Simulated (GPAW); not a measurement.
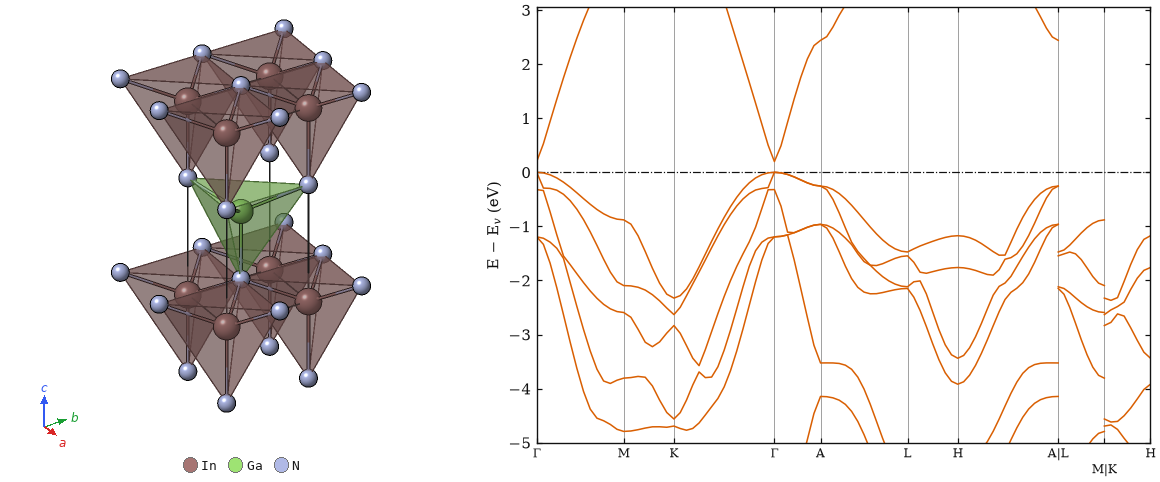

Band structure, beside the structure. Energies are counted from the top of the valence band.

The material is InGaN₂, space group P3m1 (No. 156), 4 atoms in the cell; a = 3.399 Å, c = 5.552 Å (hexagonal axes).

Computed with GPAW: PBEsol, PAW data sets generated in the run's folder for this functional, no spin polarisation, no spin-orbit coupling, 7×7×4 k mesh, 800 eV cutoff.

Q: Metal, semiconductor or insulator, and what is the gap?

A: The bands leave a gap. The gap along this path is 0.20 eV and direct: both edges lie at Γ.

LDA, GGA and most meta-GGA functionals understate gaps. The cell is at −4 GPa in this functional. The cell comes from a database of computed structures, and whether it is the stable form of this composition wasn't checked.

The PBEsol band structure behind this (4 atoms in its input) needed 2.1 min of wall time on one thread of Arm Neoverse V2. The host was shared, so the time is rough.
